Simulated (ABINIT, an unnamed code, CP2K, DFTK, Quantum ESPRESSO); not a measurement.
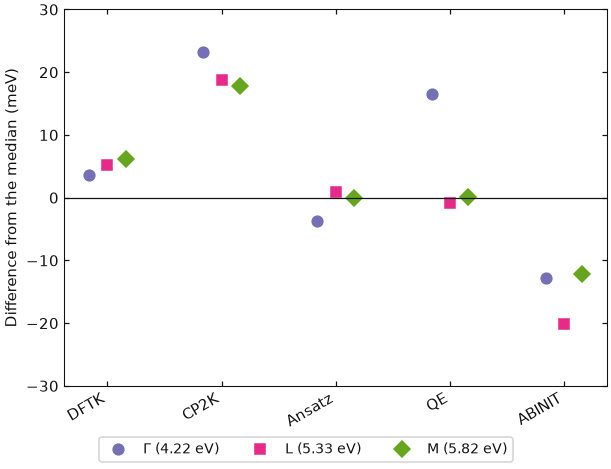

Lowest conduction level at each named k point, counted from the valence-band top at Γ, for wurtzite AlN, space group P6_3mc (No. 186), 4 atoms in the cell; a = 3.113 Å, c = 4.981 Å (hexagonal axes). Five programs ran PBE (no spin polarisation, no spin-orbit coupling) on the same cell and 10×10×6 k mesh. The plot shows each result less the median of the plane-wave runs, which the legend gives. The cell is at 4 GPa in the unnamed code.

Q: What spread should one expect between these programs?

A: The plane-wave programs (unnamed code, DFTK, ABINIT and Quantum ESPRESSO) agree within 30 meV at these points. CP2K departs by up to +23 meV (at Γ).

| program | kind | valence electrons | Γ (eV) | L (eV) | M (eV) |
| --- | --- | --- | --- | --- | --- |
| DFTK | plane waves | 16 | 4.220 | 5.336 | 5.825 |
| CP2K | local basis | 16 | 4.240 | 5.350 | 5.837 |
| unnamed code | plane waves | 16 | 4.213 | 5.332 | 5.819 |
| Quantum ESPRESSO | plane waves | 16 | 4.233 | 5.330 | 5.819 |
| ABINIT | plane waves | 16 | 4.204 | 5.311 | 5.807 |

Settings. dojo.nc.sr.pbe.v0_4_1.standard.upf (PBE), 1143 eV cutoff, Fermi-Dirac smearing of 0.05 eV (DFTK). POTENTIAL_UZH Al GTH-PBE-q3, N GTH-PBE-q5; TZVP-MOLOPT-PBE-GTH basis, Fermi-Dirac smearing of 0.05 eV (CP2K). Unnamed-code PAW, 420 eV cutoff, Fermi-Dirac smearing of 0.05 eV (unnamed code). SSSP 1.3 efficiency PBE, 816 eV cutoff, Fermi-Dirac smearing of 0.05 eV (Quantum ESPRESSO). JTH PAW PBE v2.0, 707 eV cutoff, Fermi-Dirac smearing of 0.05 eV (ABINIT 10.8.3 (patched build)).

LDA, GGA and most meta-GGA functionals understate gaps. CP2K: the basis of atomic orbitals isn't converged, which shifts gaps and empty levels.

Wall time with 4 atoms in the input: PBE single point in the unnamed code, 1.7 s on one thread. The hosts were shared with other jobs. The unnamed code was a development build. The version of Quantum ESPRESSO was 7.5.
